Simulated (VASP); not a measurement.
Run report: AlN, Born-charge calculation (part 1 of 2)

- system: AlN (Fm-3m, 2 atoms in the cell)
- method: Kohn-Sham DFT of a periodic cell, LDA, VASP PAW LDA potentials, minimal, no spin polarisation (VASP 6.6.1)

The structure derives from a Materials Project entry.

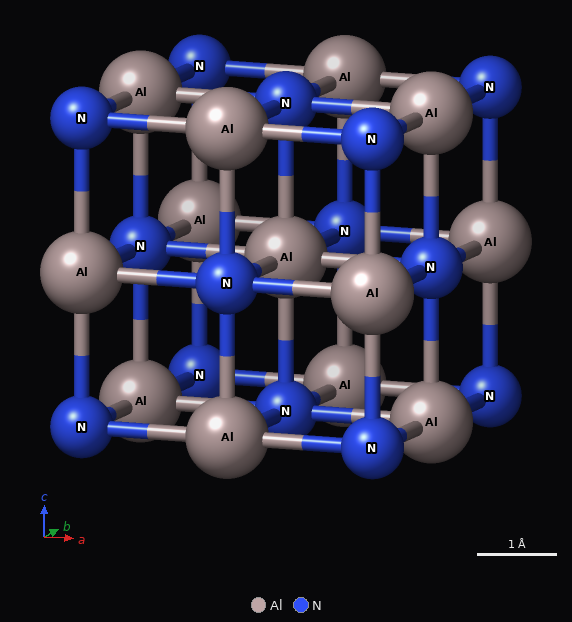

Figure 1. The input geometry (ball-and-stick view of the cell 4 times as large as that of the calculation, set on its symmetry axes, seen slightly off an axis). Near neighbours in the crystal (not all of them lie inside the picture): Al has 6 N at 2.01 Å; N has 6 Al at 2.01 Å.

Key numbers:

```tsv
quantity	value
outcome	converged
space group (tolerance 0.01 Å)	Fm-3m (225)
electrons treated	8
Fermi energy of the self-consistent step	10.133 eV
gap on the k-point mesh	4.67 eV
ε∞ (xx, yy, zz)	5.04, 5.04, 5.04
hardware	1 thread of Intel Xeon (Sapphire Rapids), 64 GiB of memory available, shared host
wall time	48 s
peak memory	0.17 GiB
```

INCAR:
```
SYSTEM = AlN
  ALGO = Fast
  EDIFF = 1E-8
  ENCUT = 600
  GGA = CA
  IBRION = 8
  ISIF = 2
  ISMEAR = 0
  LASPH = .TRUE.
  LCHARG = .FALSE.
  LEPSILON = .TRUE.
  LREAL = .FALSE.
  LWAVE = .FALSE.
  NELM = 100
  NSW = 1
  PREC = Accurate
  SIGMA = 0.02
```

KPOINTS:
```
k-points
0
G
  10 10 10
  0 0 0
```

POSCAR:
```
AlN
1.0
    0.0000000000      2.0068500000      2.0068500000
    2.0068500000      0.0000000000      2.0068500000
    2.0068500000      2.0068500000      0.0000000000
Al N
1 1
Direct
    0.5000000000      0.5000000000      0.5000000000
    0.0000000000      0.0000000000      0.0000000000
```

Command:
```bash
cat potpaw_LDA.64/Al/POTCAR potpaw_LDA.64/N/POTCAR > POTCAR
mpirun -np 1 vasp_std > vasp.out
```

OSZICAR:
```
N       E                     dE             d eps       ncg     rms          rms(c)
DAV:   1     0.736718638526E+01    0.73672E+01   -0.45643E+03   752   0.103E+03
DAV:   2    -0.178798653813E+02   -0.25247E+02   -0.23987E+02  1072   0.121E+02
DAV:   3    -0.181295144762E+02   -0.24965E+00   -0.24965E+00   904   0.152E+01
DAV:   4    -0.181299380065E+02   -0.42353E-03   -0.42353E-03  1040   0.618E-01
DAV:   5    -0.181299382470E+02   -0.24049E-06   -0.24049E-06   944   0.125E-02    0.776E+00
RMM:   6    -0.162798443072E+02    0.18501E+01   -0.34588E+00   752   0.143E+01    0.273E+00
RMM:   7    -0.162503551593E+02    0.29489E-01   -0.24468E-01   752   0.409E+00    0.174E+00
RMM:   8    -0.162340499797E+02    0.16305E-01   -0.35725E-02   752   0.219E+00    0.292E-01
RMM:   9    -0.162314756693E+02    0.25743E-02   -0.42459E-03   752   0.630E-01    0.159E-01
RMM:  10    -0.162316890890E+02   -0.21342E-03   -0.26932E-03   752   0.412E-01    0.125E-01
[... 92 further cycles ...]
RMM:   2    -0.230427673602E+00   -0.13888E-02   -0.22721E-03  2530   0.486E-01    0.183E-01
RMM:   3    -0.231360117159E+00   -0.93244E-03   -0.64146E-04  2251   0.220E-01    0.929E-02
RMM:   4    -0.233316433074E+00   -0.19563E-02   -0.61852E-04  2275   0.204E-01    0.226E-02
RMM:   5    -0.233350448732E+00   -0.34016E-04   -0.14128E-05  2620   0.355E-02    0.210E-03
RMM:   6    -0.233376619776E+00   -0.26171E-04   -0.16987E-07  2611   0.369E-03    0.856E-04
RMM:   7    -0.233378259692E+00   -0.16399E-05   -0.75137E-09  2698   0.823E-04    0.633E-05
RMM:   8    -0.233377382592E+00    0.87710E-06   -0.13209E-10  2750   0.852E-05    0.384E-05
RMM:   9    -0.233377276405E+00    0.10619E-06   -0.29118E-10  2845   0.199E-05    0.167E-06
RMM:  10    -0.233377298686E+00   -0.22281E-07   -0.80351E-10  2490   0.397E-06    0.546E-07
RMM:  11    -0.233377296584E+00    0.21023E-08    0.15573E-09  1802   0.213E-06    0.226E-07
 Linear response finished
```

Parts of OUTCAR:
```
SYSTEM = AlN
   EDIFF = 1E-8
   ENCUT = 600
   GGA = CA
   IBRION = 8
   ISIF = 2
   ISMEAR = 0
   LASPH = .TRUE.
   LEPSILON = .TRUE.
   LREAL = .FALSE.
   NELM = 100
   NSW = 1
   PREC = Accurate

 ion  position               nearest neighbor table
   1  0.500  0.500  0.500-   2 2.01   2 2.01   2 2.01   2 2.01   2 2.01   2 2.01
   2  0.000  0.000  0.000-   1 2.01   1 2.01   1 2.01   1 2.01   1 2.01   1 2.01

  LATTYP: Found a face centered cubic cell.
 ALAT       =     4.0137000000

  Lattice vectors:

 A1 = (   0.0000000000,   2.0068500000,   2.0068500000)
 A2 = (   2.0068500000,   0.0000000000,   2.0068500000)
 A3 = (   2.0068500000,   2.0068500000,   0.0000000000)

Analysis of symmetry for initial positions (statically):
=====================================================================
 Subroutine PRICEL returns:
 Original cell was already a primitive cell.

 Routine SETGRP: Setting up the symmetry group for a
 face centered cubic supercell.

 Subroutine GETGRP returns: Found 48 space group operations
 (whereof 48 operations were pure point group operations)
 out of a pool of 48 trial point group operations.

The static configuration has the point symmetry O_h .

Analysis of symmetry for dynamics (positions and initial velocities):
=====================================================================
 Subroutine PRICEL returns:
 Original cell was already a primitive cell.

 Routine SETGRP: Setting up the symmetry group for a
 face centered cubic supercell.

 Subroutine GETGRP returns: Found 48 space group operations
 (whereof 48 operations were pure point group operations)
 out of a pool of 48 trial point group operations.

The dynamic configuration has the point symmetry O_h .

 Subroutine INISYM returns: Found 48 space group operations
 (whereof 48 operations are pure point group operations),
 and found     1 'primitive' translations

----------------------------------------------------------------------------------------

                                     Primitive cell

  volume of cell :      16.1650

  direct lattice vectors                    reciprocal lattice vectors
     0.000000000  2.006850000  2.006850000    -0.249146673  0.249146673  0.249146673
     2.006850000  0.000000000  2.006850000     0.249146673 -0.249146673  0.249146673
     2.006850000  2.006850000  0.000000000     0.249146673  0.249146673 -0.249146673

  length of vectors
     2.838114488  2.838114488  2.838114488     0.431534696  0.431534696  0.431534696

  position of ions in fractional coordinates (direct lattice)
     0.500000000  0.500000000  0.500000000
     0.000000000  0.000000000  0.000000000

  ion indices of the primitive-cell ions
   primitive index   ion index
                 1           1
                 2           2

----------------------------------------------------------------------------------------

 KPOINTS: k-points

Automatic generation of k-mesh.
 Grid dimensions read from file:
 generate k-points for:   10   10   10

 Generating k-lattice:

  Cartesian coordinates                     Fractional coordinates (reciprocal lattice)
    -0.024914667  0.024914667  0.024914667     0.100000000  0.000000000  0.000000000
     0.024914667 -0.024914667  0.024914667     0.000000000  0.100000000  0.000000000
     0.024914667  0.024914667 -0.024914667     0.000000000  0.000000000  0.100000000

  Length of vectors
     0.043153470  0.043153470  0.043153470

  Shift w.r.t. Gamma in fractional coordinates (k-lattice)
     0.000000000  0.000000000  0.000000000

 Subroutine IBZKPT returns following result:
 ===========================================

 Found     47 irreducible k-points:

 Following reciprocal coordinates:
            Coordinates               Weight
  0.000000  0.000000  0.000000      1.000000
  0.100000  0.000000  0.000000      8.000000
  0.200000  0.000000  0.000000      8.000000
  0.300000  0.000000  0.000000      8.000000
  0.400000  0.000000  0.000000      8.000000
  0.500000  0.000000  0.000000      4.000000
  0.100000  0.100000  0.000000      6.000000
  0.200000  0.100000  0.000000     24.000000
  0.300000  0.100000  0.000000     24.000000
  0.400000  0.100000  0.000000     24.000000
  0.500000  0.100000  0.000000     24.000000
 -0.400000  0.100000  0.000000     24.000000
 -0.300000  0.100000  0.000000     24.000000
 -0.200000  0.100000  0.000000     24.000000
 -0.100000  0.100000  0.000000     12.000000
  0.200000  0.200000  0.000000      6.000000
  0.300000  0.200000  0.000000     24.000000
  0.400000  0.200000  0.000000     24.000000
  0.500000  0.200000  0.000000     24.000000
 -0.400000  0.200000  0.000000     24.000000
 -0.300000  0.200000  0.000000     24.000000
 -0.200000  0.200000  0.000000     12.000000
  0.300000  0.300000  0.000000      6.000000
  0.400000  0.300000  0.000000     24.000000
 [... further k-points ...]
   k-points           NKPTS =     47   k-points in BZ     NKDIM =     47   number of bands    NBANDS=      8
   number of dos      NEDOS =    301   number of ions     NIONS =      2
   total plane-waves  NPLWV =  13824
   dimension x,y,z NGX =    24 NGY =   24 NGZ =   24
   dimension x,y,z NGXF=    48 NGYF=   48 NGZF=   48
   ions per type =               1   1
   NGX,Y,Z   is equivalent  to a cutoff of  14.06, 14.06, 14.06 a.u.
   NGXF,Y,Z  is equivalent  to a cutoff of  28.12, 28.12, 28.12 a.u.
 SYSTEM =  AlN
   PREC   = accura    normal or accurate (medium, high low for compatibility)
   ISTART =      0    job   : 0-new  1-cont  2-samecut
   ICHARG =      2    charge: 1-file 2-atom 10-const
   ISPIN  =      1    spin polarized calculation?
   LNONCOLLINEAR =      F non collinear calculations
   LSORBIT =      F    spin-orbit coupling
   LASPH  =      T    aspherical Exc in radial PAW
   ENCUT  =  600.0 eV  44.10 Ry    6.64 a.u.   5.67  5.67  5.67*2*pi/ulx,y,z
   NELM   =    100;   NELMIN=  2; NELMDL= -5     # of ELM steps
   EDIFF  = 0.1E-07   stopping-criterion for ELM
   LREAL  =      F    real-space projection
   EDIFFG = 0.1E-06   stopping-criterion for IOM
   NSW    =      1    number of steps for IOM
   IBRION =      8    ionic relax: 0-MD 1-quasi-New 2-CG
   NFREE  =      0    steps in history (QN), initial steepest desc. (CG)
   ISIF   =      2    stress and relaxation
   ISYM   =      2    0-nonsym 1-usesym 2-fastsym
   POTIM  = 0.5000    time-step for ionic-motion
   TEBEG  =    0.0;   TEEND  =   0.0 temperature during run
   PSTRESS=    0.0 pullay stress
   NELECT =       8.0000    total number of electrons
   NUPDOWN=      -1.0000    fix difference up-down
   EMIN   =  10.00;   EMAX   =-10.00  energy-range for DOS
   EFERMI =   0.00;   METHOD = LEGACY
   ISMEAR =     0;   SIGMA  =   0.02  broadening in eV -4-tet -1-fermi 0-gaus
   EFERMI_NEDOS =   21; number of points for ismear=-14 and -15
   IALGO  =     68    algorithm
   IMIX   =      4    mixing-type and parameters
     AMIX     =   0.40;   BMIX     =  1.00
     AMIX_MAG =   1.60;   BMIX_MAG =  1.00
  volume/ion in A,a.u.               =       8.08        54.54
  Fermi-wavevector in a.u.,A,eV,Ry     =   1.294931  2.447065 22.814874  1.676846
  Thomas-Fermi vector in A             =   2.426483
   LORBIT       =      0    0 simple, 1 ext, 2 COOP (PROOUT), +10 PAW based schemes
   GGA     = CA    functional components
   LHFCALC =     F    Hartree Fock is set to
   AEXX    =    0.0000 exact exchange contribution
   IVDW    =     0    specifies the selected vdW correction
   LEPSILON=     T    determine dielectric tensor
   LRPA    =     F    only Hartree local field effects (RPA)
 non-spin polarized calculation
 RMM-DIIS sequential band-by-band and
 Gauss-broadening in eV      SIGMA  =   0.02
  energy-cutoff  :      600.00
  volume of cell :       16.16
 maximum number of plane-waves:       549
   NGX = 11   NGY = 11   NGZ = 11

--------------------------------------- Ionic step        1  -------------------------------------------

 number of electron       8.0000000 magnetization

 E-fermi :  10.1333     XC(G=0): -12.6773     alpha+bet :-20.5276

 val. band max:        9.9998168894   @ k =   0.0000   0.0000   0.0000
 cond. band min:      14.6737288546   @ k =   0.5000   0.5000   0.0000
 fundamental gap:      4.6739119652
 Fermi energy:        10.1332570728

 k-point     1 :       0.0000    0.0000    0.0000
  band No.  band energies     occupation
      1      -7.6111      2.00000
      2       9.9998      2.00000
      3       9.9998      2.00000
      4       9.9998      2.00000
      5      16.0936      0.00000
      6      22.0908      0.00000
      7      22.0908      0.00000
      8      22.0908      0.00000

 k-point     2 :       0.1000    0.0000    0.0000
  band No.  band energies     occupation
      1      -7.3994      2.00000
      2       8.9930      2.00000
      3       9.8719      2.00000
      4       9.8719      2.00000
      5      16.6786      0.00000
      6      21.2088      0.00000
      7      22.3997      0.00000
      8      22.3997      0.00000

 k-point     3 :       0.2000    0.0000    0.0000
  band No.  band energies     occupation
      1      -6.7822      2.00000
      2       6.8302      2.00000
      3       9.5620      2.00000
      4       9.5620      2.00000
      5      17.2075      0.00000
      6      20.8031      0.00000
      7      22.6082      0.00000
      8      22.6082      0.00000
```
